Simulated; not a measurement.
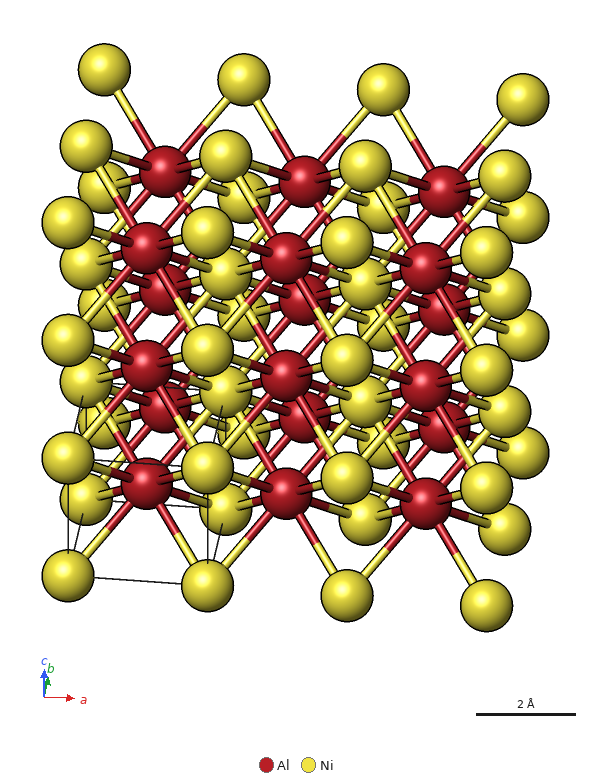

Fig. 1: The structure as given in the input (ball-and-stick view of the cell of the calculation, repeated 3 × 2 × 3, seen at an oblique angle). Near neighbours in the crystal (not all of them lie inside the picture): Al has 8 Ni at 2.48 Å; Ni has 8 Al at 2.48 Å.

AlNi: geometry relaxation

The run: geometry relaxation of AlNi (2 atoms in the cell). Method and program: DFT PBEsol, scalar-relativistic, plane waves, PAW, no spin polarisation.

The structure derives from a Materials Project entry.

Input file
```yaml
crystal:
  lattice:
    - [2.85971129, 0.0, 0.0]
    - [0.0, 2.85971129, 0.0]
    - [0.0, 0.0, 2.85971129]
  atoms:
    - { symbol: Al, position: [0.5, 0.5, 0.5] }
    - { symbol: Ni, position: [0.0, 0.0, 0.0] }
basis:
  ecutwfc: 420
kpoints:
  mp_grid: { grid: [14, 14, 14] }
hamiltonian:
  xc: pbesol
scf:
  occupations: { method: gaussian, width: 0.1 }
output:
  forces: true
  stress: true
  eigenvalues: true
  write_density: true
  write_potential: true
  elf: true
  volumetric_format: npy
relax:
  adjacent_minimum: "off"
  f_tol: 0.005
  max_steps: 80
  cell: { stress_tol: 0.05 }
```

Hardware: 1 thread of Oxide Virtual Turin-like (Zen 5), 32 GiB of memory available, shared host.

Run as:
```bash
dft run input.yaml --threads 1 --pin off --max-ram 2560MiB --backend cpu --events-out ev --progress --plain --runs-dir out
```

Output
```
Engine: dft, x86_64-unknown-linux-gnu
Pseudopotentials: kind: paw
Pseudopotential: Al, paw, valence charge 3, recommended cutoff 420 eV (normal), Al.paw
Pseudopotential: Ni, paw, valence charge 18, recommended cutoff 420 eV (normal), Ni.paw
Functional definition: PBEsol
  exchange = pbesol_x
  correlation = pbesol_c
Crystal: 2 atoms, lattice volume = 23.387 Å³
Basis set: ecut = 420 eV, 461 PW (Γ), exchange–correlation on 40×40×40 points (8 copies of the dense FFT grid, shifted against one another)
Bands: 15, of which v1, the nominal top of the filled ones, is band 11 counted from 1 (10 counted from 0)
Symmetry: 48 space group operations
Space group: Pm-3m (ITA 221), of the structure as read, at distance tolerance 2.9e-5 Å
k-points: 120 of 2744
Non-local potential: Al, projectors of the file, l = 0: 2, l = 1: 2, l = 2: 1
Non-local potential: Ni, projectors of the file, l = 0: 3, l = 1: 2, l = 2: 3, l = 3: 1
PAW form: soft (Blöchl's): semilocal exchange-correlation on the pseudo side does not see the compensation charge
PAW frozen core: Al, regenerated for the run's functional, and the local potential with it (the file was generated under x = pbe(κ = 0.804, μ = 0.2195149727645171), c = pbe(β = 0.06672455060314922))
PAW frozen core: Ni, regenerated for the run's functional, and the local potential with it (the file was generated under x = pbe(κ = 0.804, μ = 0.2195149727645171), c = pbe(β = 0.06672455060314922))
PAW one-centre angular grid: Al, 110 points (default); XC on 64 Gauss nodes
PAW one-centre angular grid: Ni, 590 points (default); XC on 64 Gauss nodes
Initial density: superposition of atomic densities (neutral atoms: chi_scale 0, normalization atom), corrected by the library's trained network
Initial wavefunctions: pseudopotential atomic-orbital guess
Functional: x = pbesol(κ = 0.804, μ = 0.12345679012345678), c = pbesol(β = 0.046)
SCF iter   1: F=—  HF=-6330.871002 eV  |F-HF|=—  |Δ(HF+E_count)|=         —  Δρ=1.93e-2  dr2=5.05e-2  ethr=1.77e-3  ⟨swp⟩=4.7  Hψ=8194  notcnv=0
preconditioner: auto → none  [metal: Δε(μ)=0.037 eV  Ē_g=9.765 eV  σ=0.100 eV  W_gap=0.20  n_scr=6 (ndim 8)  ℏωp=27.7 eV  f_vac=0.000  D(μ)=1.05/eV (n_scr^D=6)  sad-step TF]
SCF iter   2: F=—  HF=-6330.864888 eV  |F-HF|=—  |Δ(HF+E_count)|=   6.11e-3  Δρ=6.63e-3  dr2=6.84e-3  ethr=2.40e-4  ⟨swp⟩=2.0  Hψ=3150  notcnv=0  defer=38
SCF iter   3: F=—  HF=-6330.864113 eV  |F-HF|=—  |Δ(HF+E_count)|=   7.75e-4  Δρ=1.02e-3  dr2=1.75e-4  ethr=3.26e-5  ⟨swp⟩=1.1  Hψ=1763  notcnv=0  defer=40
SCF iter   4: F=—  HF=-6330.864089 eV  |F-HF|=—  |Δ(HF+E_count)|=   2.41e-5  Δρ=7.31e-5  dr2=3.97e-7  ethr=8.33e-7  ⟨swp⟩=1.5  Hψ=1973  notcnv=0  defer=40
SCF iter   5: F=—  HF=-6330.864094 eV  |F-HF|=—  |Δ(HF+E_count)|=   4.71e-6  Δρ=1.05e-5  dr2=1.78e-8  ethr=1.89e-9  ⟨swp⟩=2.0  Hψ=2924  notcnv=0  defer=40
SCF iter   6: F=-6330.864094 eV  HF=-6330.864094 eV  |F-HF|=1.41e-10  |Δ(HF+E_count)|=  2.56e-10  Δρ=8.81e-7  dr2=1.46e-10  ethr=8.46e-11  ⟨swp⟩=6.3  Hψ=9674  notcnv=0
SCF 1 converged in 6 iterations: F = -6330.864094 eV  dr2 = 1.46e-10
  greatest PAW one-centre occupation: 1.001 electrons in one spin orbital (limit 2), on the Ni atom at site 1 (counted from 0), in its partial waves of l = 1
relax step   1: F+E_penalty+E_count = -6330.86409394 eV  Δ(F+E_penalty+E_count) = +0.000e0 eV  max|allowed force component| = 4.684e-31 eV/Å  Δτ_max = 0.0000 Å  P = +0.484 GPa  Ω = 23.387 Å³  (6 SCF iters, dr2 threshold 1.00e-7 eV, accepted)
Crystal: 2 atoms, lattice volume = 23.425 Å³
Initial density: handed on by an earlier stage of this run
Initial wavefunctions: those handed on with the density
iter 1 solved again at ethr=3.36e-8 eV; its pass at ethr=3.10e-3 eV (dr2=7.06e-6 eV) is discarded
SCF iter   1: F=—  HF=-6330.864165 eV  |F-HF|=—  |Δ(HF+E_count)|=         —  Δρ=2.26e-4  dr2=7.61e-6  ethr=3.36e-8  ⟨swp⟩=2.0  Hψ=10229  notcnv=0
preconditioner: auto → none  [metal: Δε(μ)=0.009 eV  Ē_g=9.820 eV  σ=0.100 eV  W_gap=0.05  n_scr=6 (ndim 8)  ℏωp=27.7 eV  f_vac=0.000  D(μ)=1.02/eV (n_scr^D=6)]
SCF iter   2: F=—  HF=-6330.864161 eV  |F-HF|=—  |Δ(HF+E_count)|=   3.50e-6  Δρ=4.18e-5  dr2=3.16e-7  ethr=3.36e-8  ⟨swp⟩=1.4  Hψ=2028  notcnv=0
iter 3 did not close the SCF: its close was put off for the readings that it lacked (scf_convergence_deferred on its scf_iter line)
SCF iter   3: F=-6330.864161 eV  HF=-6330.864161 eV  |F-HF|=1.30e-8  |Δ(HF+E_count)|=   1.66e-7  Δρ=7.74e-6  dr2=9.89e-9  ethr=1.50e-9  ⟨swp⟩=1.3  Hψ=1993  notcnv=0
iter 4 did not close the SCF: its close was put off for the readings that it lacked (scf_convergence_deferred on its scf_iter line)
SCF iter   4: F=-6330.864161 eV  HF=-6330.864161 eV  |F-HF|=1.21e-10  |Δ(HF+E_count)|=   8.85e-9  Δρ=1.41e-6  dr2=2.84e-10  ethr=4.71e-11  ⟨swp⟩=2.2  Hψ=2521  notcnv=0
iter 5 did not close the SCF: its close was put off for the readings that it lacked (scf_convergence_deferred on its scf_iter line)
SCF iter   5: F=-6330.864161 eV  HF=-6330.864161 eV  |F-HF|=1.82e-12  |Δ(HF+E_count)|=  3.27e-11  Δρ=1.08e-7  dr2=1.22e-12  ethr=1.35e-12  ⟨swp⟩=1.1  Hψ=1880  notcnv=0
SCF iter   6: F=-6330.864161 eV  HF=-6330.864161 eV  |F-HF|=9.09e-13  |Δ(HF+E_count)|=  9.09e-13  Δρ=2.04e-8  dr2=6.43e-14  ethr=1.00e-12  ⟨swp⟩=3.9  Hψ=6839  notcnv=0
SCF 2 converged in 6 iterations: F = -6330.864161 eV  dr2 = 6.43e-14
relax step   2: F+E_penalty+E_count = -6330.86416098 eV  Δ(F+E_penalty+E_count) = -6.704e-5 eV  max|allowed force component| = 1.602e-31 eV/Å  Δτ_max = 0.0000 Å  P = +0.199 GPa  Ω = 23.425 Å³  energy of the carried Pulay correction = -1.416e-5 eV  (6 SCF iters, dr2 threshold 2.00e-7 eV, accepted)
Crystal: 2 atoms, lattice volume = 23.451 Å³
iter 1 solved again at ethr=1.64e-8 eV; its pass at ethr=3.10e-3 eV (dr2=3.44e-6 eV) is discarded
SCF iter   1: F=—  HF=-6330.864171 eV  |F-HF|=—  |Δ(HF+E_count)|=         —  Δρ=1.58e-4  dr2=3.69e-6  ethr=1.64e-8  ⟨swp⟩=2.0  Hψ=10230  notcnv=0
preconditioner: auto → none  [metal: Δε(μ)=0.008 eV  Ē_g=9.810 eV  σ=0.100 eV  W_gap=0.05  n_scr=6 (ndim 8)  ℏωp=27.6 eV  f_vac=0.000  D(μ)=1.02/eV (n_scr^D=6)]
SCF iter   2: F=—  HF=-6330.864168 eV  |F-HF|=—  |Δ(HF+E_count)|=   3.52e-6  Δρ=2.95e-5  dr2=1.59e-7  ethr=1.64e-8  ⟨swp⟩=1.7  Hψ=2268  notcnv=0
iter 3 did not close the SCF: its close was put off for the readings that it lacked (scf_convergence_deferred on its scf_iter line)
SCF iter   3: F=-6330.864168 eV  HF=-6330.864168 eV  |F-HF|=7.24e-9  |Δ(HF+E_count)|=   8.36e-8  Δρ=5.99e-6  dr2=5.87e-9  ethr=7.56e-10  ⟨swp⟩=1.3  Hψ=1944  notcnv=0
iter 4 did not close the SCF: its close was put off for the readings that it lacked (scf_convergence_deferred on its scf_iter line)
SCF iter   4: F=-6330.864168 eV  HF=-6330.864168 eV  |F-HF|=1.14e-10  |Δ(HF+E_count)|=   4.51e-9  Δρ=1.20e-6  dr2=2.02e-10  ethr=2.80e-11  ⟨swp⟩=2.2  Hψ=2580  notcnv=0
iter 5 did not close the SCF: its close was put off for the readings that it lacked (scf_convergence_deferred on its scf_iter line)
SCF iter   5: F=-6330.864168 eV  HF=-6330.864168 eV  |F-HF|=1.82e-12  |Δ(HF+E_count)|=  3.09e-11  Δρ=4.31e-8  dr2=4.31e-13  ethr=1.00e-12  ⟨swp⟩=1.1  Hψ=1833  notcnv=0
SCF iter   6: F=-6330.864168 eV  HF=-6330.864168 eV  |F-HF|=1.82e-12  |Δ(HF+E_count)|=  1.82e-12  Δρ=2.12e-8  dr2=1.07e-13  ethr=1.00e-12  ⟨swp⟩=3.8  Hψ=6693  notcnv=0
SCF 3 converged in 6 iterations: F = -6330.864168 eV  dr2 = 1.07e-13
relax step   3: F+E_penalty+E_count = -6330.86416774 eV  Δ(F+E_penalty+E_count) = -6.757e-6 eV  max|allowed force component| = 2.835e-31 eV/Å  Δτ_max = 0.0000 Å  P = +0.001 GPa  Ω = 23.451 Å³  energy of the carried Pulay correction = -2.408e-5 eV  (6 SCF iters, accepted)
Initial wavefunctions: pseudopotential atomic-orbital guess (no wavefunctions were taken with the density)
iter 1 solved again at ethr=4.88e-9 eV; its pass at ethr=3.10e-3 eV (dr2=1.02e-6 eV) is discarded
SCF iter   1: F=—  HF=-6330.864189 eV  |F-HF|=—  |Δ(HF+E_count)|=         —  Δρ=6.76e-6  dr2=6.80e-9  ethr=4.88e-9  ⟨swp⟩=3.1  Hψ=13826  notcnv=0
SCF iter   2: F=—  HF=-6330.864186 eV  |F-HF|=—  |Δ(HF+E_count)|=   2.81e-6  Δρ=2.69e-6  dr2=1.59e-9  ethr=3.24e-11  ⟨swp⟩=2.0  Hψ=2993  notcnv=0
SCF iter   3: F=—  HF=-6330.864186 eV  |F-HF|=—  |Δ(HF+E_count)|=  8.00e-11  Δρ=1.53e-6  dr2=5.08e-10  ethr=7.58e-12  ⟨swp⟩=1.0  Hψ=1800  notcnv=0
SCF iter   4: F=—  HF=-6330.864186 eV  |F-HF|=—  |Δ(HF+E_count)|=  9.09e-12  Δρ=8.43e-7  dr2=1.74e-10  ethr=2.42e-12  ⟨swp⟩=2.3  Hψ=2437  notcnv=0
SCF iter   5: F=—  HF=-6330.864186 eV  |F-HF|=—  |Δ(HF+E_count)|=  1.64e-11  Δρ=4.10e-7  dr2=4.02e-11  ethr=1.00e-12  ⟨swp⟩=1.0  Hψ=1800  notcnv=0
SCF iter   6: F=-6330.864186 eV  HF=-6330.864186 eV  |F-HF|=3.64e-12  |Δ(HF+E_count)|=  4.55e-12  Δρ=1.14e-7  dr2=3.04e-12  ethr=1.00e-12  ⟨swp⟩=4.2  Hψ=6187  notcnv=0
SCF 4 converged in 6 iterations: F = -6330.864186 eV  dr2 = 3.04e-12
relax step   4: F+E_penalty+E_count = -6330.86418581 eV  Δ(F+E_penalty+E_count) = -1.808e-5 eV  max|allowed force component| = 8.217e-32 eV/Å  Δτ_max = 0.0000 Å  P = +0.002 GPa  Ω = 23.451 Å³  stress off target by 2.27e-3 GPa  SCF on the basis re-selected at this cell (its energy is not comparable with the rows above)  (6 SCF iters)
```

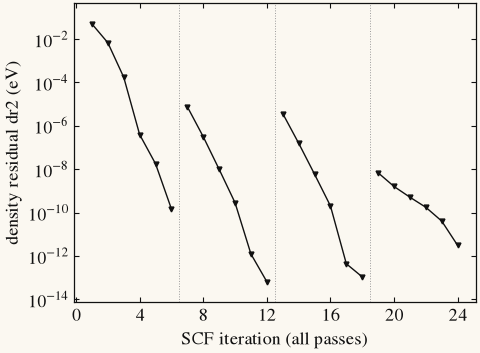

Fig. 2: Convergence of the self-consistent field: density residual dr2 against the SCF iteration. The dotted lines part the SCF passes of the relaxation: geometry steps, rejected trials and re-solves on a re-selected basis. The passes take 6, 6, 6 and 6 iterations.

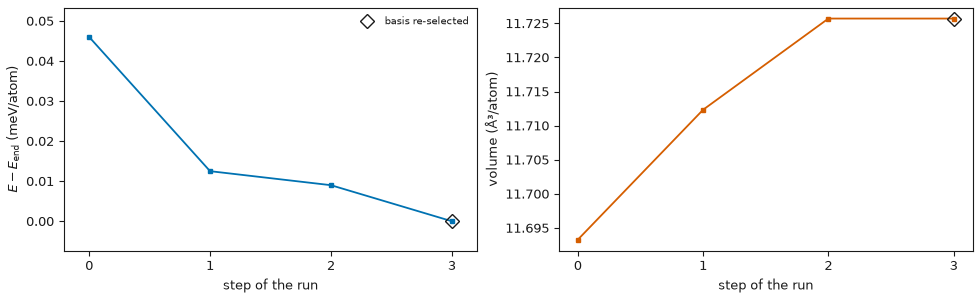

Fig. 3: Progress of the relaxation, step by step (the first geometry is step 0 here and step 1 in the log). The atoms keep their places relative to the cell (all moves are under 0.005 Å). Cell: a = b = c 2.860 → 2.862 Å (+0.1 %). Volume +0.3 %. The space group stays Pm-3m (No. 221). After 2 geometry steps the energy has fallen by next to nothing (0.0 meV per atom). All forces vanish by symmetry, so only the cell relaxes. The pressure goes from 0.48 to 0.00 GPa. A last SCF at the same geometry on a re-selected plane-wave basis shifts the energy by next to nothing (0.0 meV per atom).

```
basis re-selected at this cell: Δ(F+E_penalty+E_count) = -1.808e-5 eV, ΔP = +0.001 GPa vs the last step (what re-selecting the basis moved, of the pressure what is left beyond the Pulay correction that the steps carried, after the strain that the cell walked since its last selection, with what the two solves' SCF thresholds leave and, on support functions, any second-order correction that the steps lacked; it is no measure of the basis error at this ecutwfc). This SCF's stress stands 2.27e-3 GPa from its target on what of the cell is left free (relax.cell.stress_tol is 5.00e-2 GPa) and its largest allowed force component is 8.22e-32 eV/Å (relax.f_tol is 5.00e-3 eV/Å): within both
SCF converged after 6 iterations
Free energy (F): -6330.864186 eV
Harris-Foulkes:  -6330.864186 eV  (|F-HF|=3.64e-12)
Internal energy: -6330.859098 eV  (E = F + TS)
E sigma→0 (E₀):  -6330.861642 eV
Entropy (-TS):   -0.005088 eV (-2.544 meV/atom)
Fermi energy:    14.160626 eV
--- Per-component energies (eV) ---
  E_band       = -331.632533
  E_kinetic    = 312.132707
  E_local      = -4419.102792  (includes V_loc(G=0)·N_el)
  E_nonlocal   = 648.685020
  E_hartree    = 1900.306587
  E_xc         = -125.912594
  E_vxc        = -141.148414  (∫ρ·V_xc dr)
  E_paw        = -2052.776773  (= ΣΔE_a)
  E_vpaw       = -532.812759  (= ΣTr[D̂ρ^β])
  E_aug_tail   = 0.000390  (compensation charges beyond the density's cutoff)
  E_ewald      = -2594.408071
  E_core_change = 0.216428  (= ΣΔE_core)
  E_smearing   = -0.005088  (= −TS)
  E_closure    = 0.000000  (closes the sum)
  Σ components = -6330.864186   (vs F -6330.864186, Δ=0.00e0)
--- Forces (eV/Å), atoms counted from 1 ---
  atom   1  Al    -0.00000000    -0.00000000     0.00000000
  atom   2  Ni    -0.00000000     0.00000000    -0.00000000
  max |Σ_I F_I| component: 4.77e-31 eV/Å
--- Stress (GPa, compression-positive) ---
        0.002269       0.000000       0.000000
        0.000000       0.002269       0.000000
        0.000000       0.000000       0.002269
  P = ⅓ Tr σ = 0.0023 GPa (0.023 kbar)
--- Band table (eV; the first three rows and the last of 120) ---
  k-point 0: bands = ["-88.8568", "-49.4048", "-49.4048", "-49.4048", "2.8874", "10.8478", "10.8478", "12.6147", "12.6147", "12.6147", "19.7403", "19.7403", "19.7403", "22.3653", "22.3653"]
  k-point 1: bands = ["-88.8567", "-49.4060", "-49.4047", "-49.4047", "2.9827", "10.8410", "10.8707", "12.5722", "12.5722", "12.6193", "18.7560", "19.8664", "19.8664", "22.3686", "23.2549"]
  k-point 2: bands = ["-88.8565", "-49.4096", "-49.4044", "-49.4044", "3.2673", "10.7962", "10.9358", "12.4576", "12.4576", "12.6321", "17.1483", "20.2324", "20.2324", "22.3784", "24.5358"]
  k-point 119: bands = ["-88.8521", "-49.4255", "-49.4255", "-49.4255", "9.9826", "9.9826", "9.9826", "13.1915", "13.1915", "16.1173", "16.1173", "16.1173", "18.0671", "18.7543", "18.7543"]
--- Relaxed structure (3 steps of the walk, 3 accepted, 1 SCFs on fresh bases) ---
  F+E_penalty+E_count = -6330.86418581 eV   max|allowed force component| = 8.217e-32 eV/Å   (the final SCF, on the basis selected at the relaxed cell)
  cell:  # Å, volume = 23.4514 Å³
    - [2.862351185025559, -2.848771376072786e-34, 2.6882772140405166e-34]
    - [-2.6882772140405166e-34, 2.862351185025559, 0.0]
    - [2.6882772140405166e-34, 0.0, 2.862351185025559]
  atoms:
    - { symbol: Al, position: [0.5, 0.5, 0.5] }
    - { symbol: Ni, position: [-5.6122505300970306e-36, 2.3676681923848348e-36, -5.2614848719661664e-37] }
```

Trajectory as extended XYZ (Å, eV, eV/Å), 4 frames, from step=1 to step=4
```
2
Lattice="2.8597 0.0000 0.0000 0.0000 2.8597 0.0000 0.0000 0.0000 2.8597" Properties=species:S:1:pos:R:3:forces:R:3 step=1 energy=-6330.86409 pressure_GPa=0.48
Al    1.4299    1.4299    1.4299    0.0000   0.0000   0.0000
Ni    0.0000    0.0000    0.0000    0.0000   0.0000   0.0000
2
Lattice="2.8613 0.0000 0.0000 0.0000 2.8613 0.0000 0.0000 0.0000 2.8613" Properties=species:S:1:pos:R:3:forces:R:3 step=2 energy=-6330.86416 pressure_GPa=0.20
Al    1.4306    1.4306    1.4306    0.0000   0.0000   0.0000
Ni    0.0000    0.0000    0.0000    0.0000   0.0000   0.0000
2
Lattice="2.8624 0.0000 0.0000 0.0000 2.8624 0.0000 0.0000 0.0000 2.8624" Properties=species:S:1:pos:R:3:forces:R:3 step=3 energy=-6330.86417 pressure_GPa=0.00
Al    1.4312    1.4312    1.4312    0.0000   0.0000   0.0000
Ni    0.0000    0.0000    0.0000    0.0000   0.0000   0.0000
2
Lattice="2.8624 0.0000 0.0000 0.0000 2.8624 0.0000 0.0000 0.0000 2.8624" Properties=species:S:1:pos:R:3:forces:R:3 step=4 energy=-6330.86419 pressure_GPa=0.00
Al    1.4312    1.4312    1.4312    0.0000   0.0000   0.0000
Ni    0.0000    0.0000    0.0000    0.0000   0.0000   0.0000
```

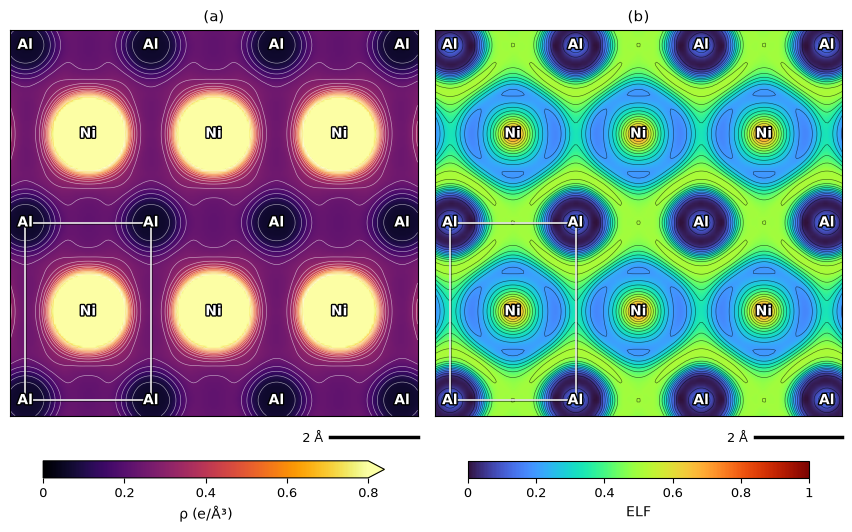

Fig. 4: (a) valence charge density (pseudo); (b) electron localisation function on the (101̄) plane of the conventional cell. Al–Ni (2.48 Å): ρ is about 0.31 e/Å³ halfway; the ELF is about 0.40 at the midpoint (metallic bonding. Away from the nuclei the density in this plane falls to 0.22 e/Å³ at its lowest. The strong features right at Ni lie inside the PAW spheres (semicore, d or f shells) and say nothing about bonding. In a PAW calculation such maps are meaningful between the atoms, not at the nuclei.

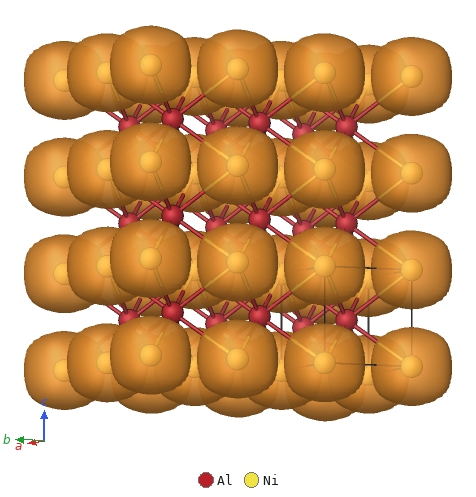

Fig. 5: Isosurface of the valence pseudo-density at 0.3 e/Å³ (orange), seen at an oblique angle. Sticks mark near contacts. The outline is the cell set on symmetry axes. At this value the density breaks into separate islands; it holds about 80 % of the electrons treated as valence (semicore included). It is pinched off along the Al–Ni (2.48 Å) contacts. On the grid the lowest density along these lines, outside the cores, is 0.25 e/Å³ (Al–Ni, 2.48 Å).

Key numbers

- outcome: converged
- space group (tolerance 0.01 Å): Pm-3m (221)
- electrons treated: 21
- free energy: −6330.8642 eV
- Fermi energy: 14.161 eV
- gap on the k-point mesh: none (metallic)
- pressure: 0.00 GPa
- final volume: 23.45 Å³
- largest force (length of the vector) at the end: under 0.001 eV/Å
- final cell: a = 2.862 Å, b = 2.862 Å, c = 2.862 Å, α = 90.00°, β = 90.00°, γ = 90.00°
- wall time: 8.6 s
- peak memory: 0.4 GiB

Remarks

The run has no spin polarisation, so a magnetic state may lie lower.
